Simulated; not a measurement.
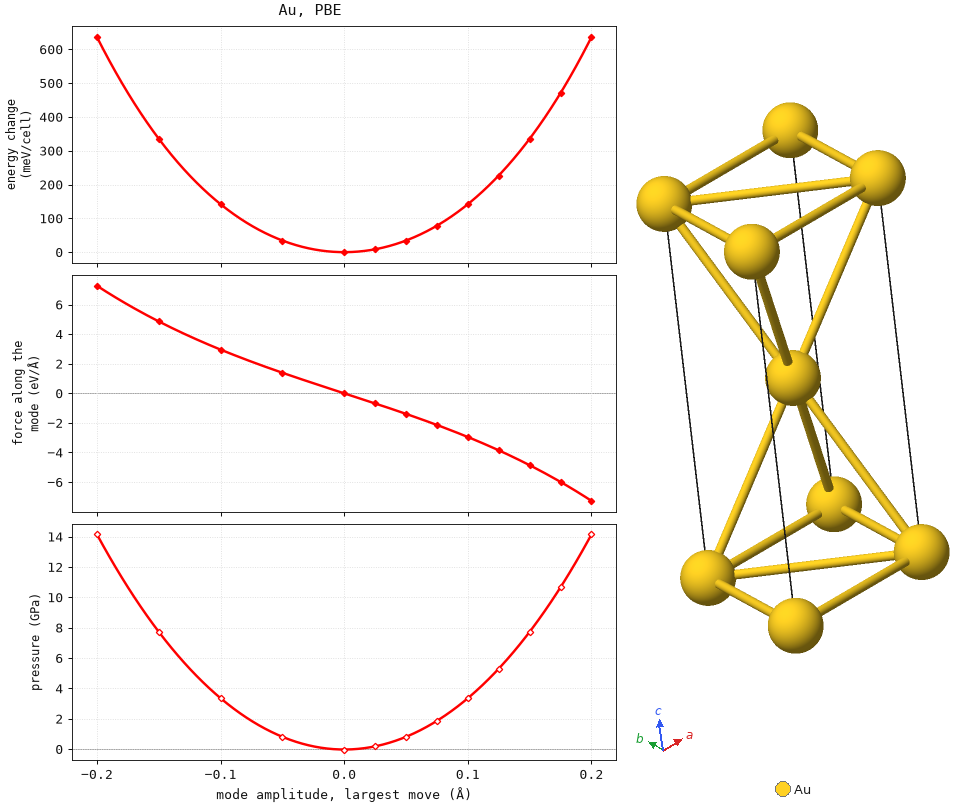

Plotted: energy change, force along the mode and pressure against mode amplitude for Au, space group Fm-3m (No. 225). The cell is drawn beside the plot.

Structure:
```
CELL_PARAMETERS angstrom
0.00000 -2.07904 -2.07904
-2.07904 0.00000 -2.07904
2.07904 2.07904 -4.15808
ATOMIC_POSITIONS crystal
Au 0.50000 0.50000 0.50000
Au 0.00000 0.00000 0.00000
```

Displacement pattern for amplitude 1 (x, y, z for each atom, in the order of the cell):
```
atom      x      y      z
 Au1  -0.58  -0.58   0.58
 Au2   0.58   0.58  -0.58
```

Calculation: a normal mode of the cell frozen into a crystal at growing amplitude, by plane-wave density functional theory with PAW datasets, free energies less that of the undisturbed cell, pressure positive in compression; scalar-relativistic. Level: PBE, no spin polarisation.

wave cutoff 420 eV; k mesh 24×24×24; occupations Gaussian; smearing width 0.15 eV; k shift (0, 0, 0) (mesh steps); start relaxed.

The points at mode amplitude −0.15, −0.05, 0.1 and 0.2 follow from computed ones by symmetry.

**Is the starting structure at a minimum along this coordinate?**

Yes: the energy rises on both sides of the starting structure, which is therefore a minimum along this path.

**Read off the course of the force along the mode.**

It falls from 7.3 eV/Å at mode amplitude −0.200 Å to −7.3 eV/Å at 0.200 Å, and changes sign near 0.000 Å.

**How does the pressure vary with mode amplitude?**

It goes from 14.1 GPa at mode amplitude −0.200 Å to 14.1 GPa at 0.200 Å, not monotonically, with a low of 0.0 GPa at 0.000 Å.

Run times: 9 of the runs behind this (PBE single point; inputs of 2 atoms) needed 20 to 26 s of wall time each (median 20 s), on 2 threads of Intel Xeon Platinum 8259CL (Skylake/Cascade Lake). Launch command: `dft run input.yaml --threads 2 --pin off --max-ram 5120MiB --backend cpu --events-out ev --progress --plain --runs-dir out`. The hosts were shared, so the times are rough. The program was a development build.
